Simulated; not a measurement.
## Energy of NbPd$_{3}$ along a strain of the cell

System: NbPd$_{3}$ (I4/mmm, 8 atoms in the cell).
Method: DFT PBEsol, scalar-relativistic, plane waves, PAW, no spin polarisation.

The 5 runs differ only in the geometry, by a strain of the cell at fixed fractional positions. Against run 3, the strain is εzz = η. The structure derives from an entry of the Crystallography Open Database.

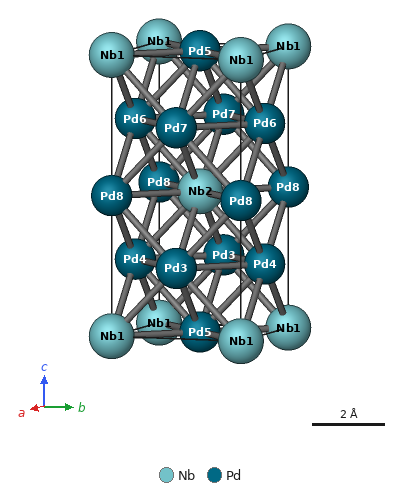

Figure 1. The structure of run 3 (ball-and-stick view of the cell of the calculation, seen slightly off an axis; atoms are numbered from 1 in the order of the input). An atom can appear more than once, as a periodic image.

### Input of run 3
```yaml
crystal:
  lattice:
    - [3.8774574358, 0.0, 0.0]
    - [0.0, 3.8774574358, 0.0]
    - [0.0, 0.0, 7.965994784]
  atoms:
    - { symbol: Nb, position: [0.0, 0.0, 0.0] }
    - { symbol: Nb, position: [0.5, 0.5, 0.5] }
    - { symbol: Pd, position: [0.0, 0.5, 0.25] }
    - { symbol: Pd, position: [0.5, 0.0, 0.25] }
    - { symbol: Pd, position: [0.5, 0.5, 0.0] }
    - { symbol: Pd, position: [0.5, 0.0, 0.75] }
    - { symbol: Pd, position: [0.0, 0.5, 0.75] }
    - { symbol: Pd, position: [0.0, 0.0, 0.5] }
basis:
  ecutwfc: 420
kpoints:
  mp_grid: { grid: [10, 10, 6] }
hamiltonian:
  xc: pbesol
scf:
  occupations: { method: gaussian, width: 0.1 }
output:
  forces: true
  stress: true
  eigenvalues: true
  write_density: true
  write_potential: true
  elf: true
  volumetric_format: npy
```

Command:
```bash
dft run input.yaml --threads 1 --pin off --max-ram 2560MiB --backend cpu --events-out ev --progress --plain --runs-dir out
```

Lattice vectors (Å) and fractional positions of run 3:
```
   3.877457    0.000000    0.000000
   0.000000    3.877457    0.000000
   0.000000    0.000000    7.965995
Nb  0.000000  0.000000  0.000000
Nb  0.500000  0.500000  0.500000
Pd  0.000000  0.500000  0.250000
Pd  0.500000  0.000000  0.250000
Pd  0.500000  0.500000  0.000000
Pd  0.500000  0.000000  0.750000
Pd  0.000000  0.500000  0.750000
Pd  0.000000  0.000000  0.500000
```

Run 4 differs from it as follows:
```diff
-    - [3.8774574358, 0.0, 0.0]
-    - [0.0, 3.8774574358, 0.0]
-    - [0.0, 0.0, 7.965994784]
+    - [3.877457442, 0.0, 0.0]
+    - [0.0, 3.877457442, 0.0]
+    - [0.0, 0.0, 8.0456547389]
```

### Results, with one run withheld

| run | strain parameter η (%) | free energy per atom, from the lowest run given (meV) | pressure (GPa) |
| --- | --- | --- | --- |
| 1 | −3.0000 | 14.47 | 7.52 |
| 2 | −1.0000 | 1.51 | 2.32 |
| 3 | 0.0000 | 0.00 | −0.03 |
| 4 | 1.0000 | ? | ? |
| 5 | 2.0000 | 6.08 | −4.26 |

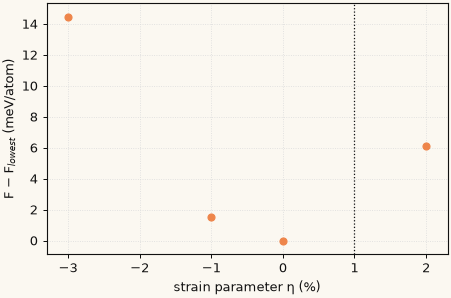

Figure 2. Free energy per atom of the runs given; the dotted line marks run 4.

Fit the runs given and predict run 4.

A quadratic polynomial in the coordinate, fitted to the 4 runs given, misses them by at most 0.08 meV per atom. With x = η + 0.5000, it reads F = 0.35833 − 1.6715 x + 1.5867 x² (meV per atom). At run 4 it gives 1.42 meV per atom, and the run itself gives 1.58. The fit has its minimum at η = 0.0267 %.

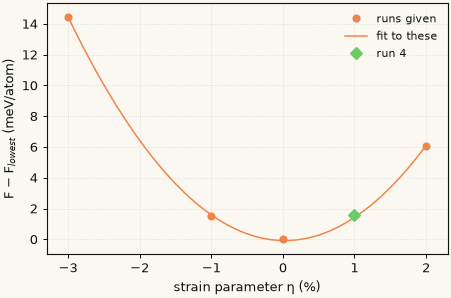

Figure 3. The fit and the withheld run.

### Output, shortened to warnings, some set-up lines, iterations and results (run 4)
```
Basis set: ecut = 420 eV, 2387 PW (Γ), exchange–correlation on 54×54×108 points (8 copies of the dense FFT grid, shifted against one another)
Symmetry: 32 space group operations
k-points: 84 of 600
Initial density: superposition of atomic densities (neutral atoms: chi_scale 0, normalization atom), corrected by the library's trained network
[...]
SCF iter   1: F=—  HF=-50434.577722 eV  |F-HF|=—  |Δ(HF+E_count)|=         —  Δρ=1.06e-2  dr2=1.30e-1  ethr=1.77e-3  ⟨swp⟩=5.1  Hψ=23841  notcnv=0  defer=56
SCF iter   2: F=—  HF=-50434.553528 eV  |F-HF|=—  |Δ(HF+E_count)|=   2.42e-2  Δρ=4.08e-3  dr2=1.76e-2  ethr=9.70e-5  ⟨swp⟩=2.0  Hψ=10781  notcnv=0  defer=66
SCF iter   3: F=—  HF=-50434.549458 eV  |F-HF|=—  |Δ(HF+E_count)|=   4.07e-3  Δρ=9.03e-4  dr2=6.37e-4  ethr=1.32e-5  ⟨swp⟩=2.0  Hψ=8877  notcnv=0  defer=66
SCF iter   4: F=—  HF=-50434.549328 eV  |F-HF|=—  |Δ(HF+E_count)|=   1.29e-4  Δρ=1.45e-4  dr2=2.76e-5  ethr=4.76e-7  ⟨swp⟩=2.0  Hψ=8980  notcnv=0  defer=66
SCF iter   5: F=—  HF=-50434.549348 eV  |F-HF|=—  |Δ(HF+E_count)|=   1.96e-5  Δρ=3.32e-5  dr2=1.63e-6  ethr=2.06e-8  ⟨swp⟩=2.1  Hψ=8931  notcnv=0  defer=66
SCF iter   6: F=—  HF=-50434.549348 eV  |F-HF|=—  |Δ(HF+E_count)|=   3.51e-7  Δρ=9.96e-6  dr2=1.19e-7  ethr=7.46e-11  ⟨swp⟩=12.2  Hψ=42250  notcnv=0
SCF iter   7: F=-50434.549348 eV  HF=-50434.549348 eV  |F-HF|=1.89e-8  |Δ(HF+E_count)|=   3.08e-8  Δρ=3.33e-6  dr2=2.20e-8  ethr=7.46e-11  ⟨swp⟩=7.0  Hψ=35570  notcnv=0
SCF 1 converged in 7 iterations: F = -50434.549348 eV  dr2 = 2.20e-8
SCF converged after 7 iterations
Free energy (F): -50434.549348 eV
Harris-Foulkes:  -50434.549348 eV  (|F-HF|=1.89e-8)
Internal energy: -50434.530806 eV  (E = F + TS)
E sigma→0 (E₀):  -50434.540077 eV
Entropy (-TS):   -0.018541 eV (-2.318 meV/atom)
Fermi energy:    20.487783 eV
--- Per-component energies (eV) ---
  E_band       = -927.091437
  E_kinetic    = 3870.410913
  E_local      = -12188.703477  (includes V_loc(G=0)·N_el)
  E_nonlocal   = 1547.092999
  E_hartree    = 4866.459149
  E_xc         = -1359.583579
  E_vxc        = -1698.019190  (∫ρ·V_xc dr)
  E_paw        = -28140.479406  (= ΣΔE_a)
  E_vpaw       = -2190.783710  (= ΣTr[D̂ρ^β])
  E_aug_tail   = 0.001241  (compensation charges beyond the density's cutoff)
  E_ewald      = -19031.921208
  E_core_change = 2.192562  (= ΣΔE_core)
  E_smearing   = -0.018541  (= −TS)
  E_closure    = -0.000000  (closes the sum)
  Σ components = -50434.549348   (vs F -50434.549348, Δ=0.00e0)
--- Forces (eV/Å), atoms counted from 1 ---
  atom   1  Nb     0.00000000    -0.00000000     0.00000000
  atom   2  Nb     0.00000000    -0.00000000     0.00000000
  atom   3  Pd     0.00000000     0.00000000    -0.00000000
  atom   4  Pd    -0.00000000     0.00000000     0.00000000
  atom   5  Pd     0.00000000    -0.00000000    -0.00000000
  atom   6  Pd     0.00000000     0.00000000    -0.00000000
  atom   7  Pd    -0.00000000     0.00000000     0.00000000
  atom   8  Pd     0.00000000    -0.00000000    -0.00000000
  max |Σ_I F_I| component: 2.78e-17 eV/Å
--- Stress (GPa, compression-positive) ---
       -1.687329      -0.000000       0.000000
       -0.000000      -1.687329      -0.000000
        0.000000      -0.000000      -3.280653
  P = ⅓ Tr σ = -2.2184 GPa (-22.184 kbar)
```

Timing: 5 timed runs behind this (PBEsol single point; inputs of 8 atoms) took 48 to 70 s of wall time each (median 53 s), on one thread of Arm Neoverse V1 or Arm Neoverse V2. The hosts were shared with other jobs. The program was a development build.
